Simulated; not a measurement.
Cell and atoms:

```cif
data_structure
_symmetry_space_group_name_H-M 'P -3 m 1'
_symmetry_Int_Tables_number 164
_cell_length_a 3.7603
_cell_length_b 3.7603
_cell_length_c 4.8632
_cell_angle_alpha 90.000
_cell_angle_beta 90.000
_cell_angle_gamma 120.000
_cell_volume 59.55
loop_
_atom_site_label
_atom_site_type_symbol
_atom_site_symmetry_multiplicity
_atom_site_Wyckoff_symbol
_atom_site_fract_x
_atom_site_fract_y
_atom_site_fract_z
_atom_site_occupancy
Pt1 Pt 1 a 0.00000 0.00000 0.00000 1
Se1 Se 2 d 0.66667 0.33333 0.26078 1
```

**Say what kind of structure these coordinates give.**

The stoichiometry is PtSe2. The structure has P-3m1 (No. 164) symmetry and a primitive hexagonal lattice. The arrangement is known as cadmium iodide (CdI₂, 1T) type. Counting shared atoms by their share gives 1 Pt, 2 Se, or 3 atoms. Pt bonds to six Se in a distorted octahedral arrangement at 2.51 Å. Se bonds to three Pt in a trigonal pyramidal arrangement at 2.51 Å. The bonds build PtSe2 layers parallel to (001).

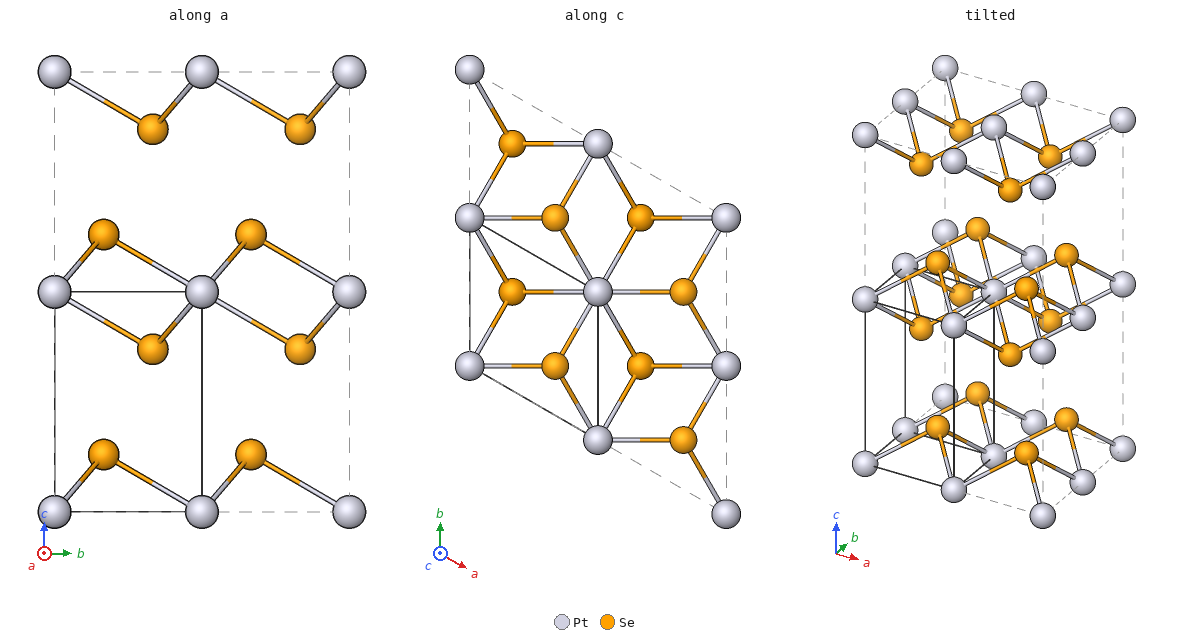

A ball-and-stick rendering, viewed along the a axis, along the c axis and slightly off an axis. The drawing covers 2×2×2 cells, and the solid lines enclose one conventional unit cell. Colours: platinum light grey, selenium orange.

It goes back to a structure as deposited in the Crystallography Open Database. Earlier steps of the study, as a rule a relaxation of our own, may have changed the cell and positions, so they can lie some per cent off the listed ones. The program was used for an electronic-structure calculation on it.

Cost: the PBEsol single point behind this (3 atoms in its input) took 28 s of wall time on 4 threads of Intel Xeon at 2.5 GHz (Skylake/Cascade Lake), with a peak memory of 0.78 GiB. Launch command: `dft run input.yaml --threads 4 --pin off --max-ram 9216MiB --backend cpu --events-out ev --progress --plain --runs-dir out`. The host was shared, and the program was a development build.
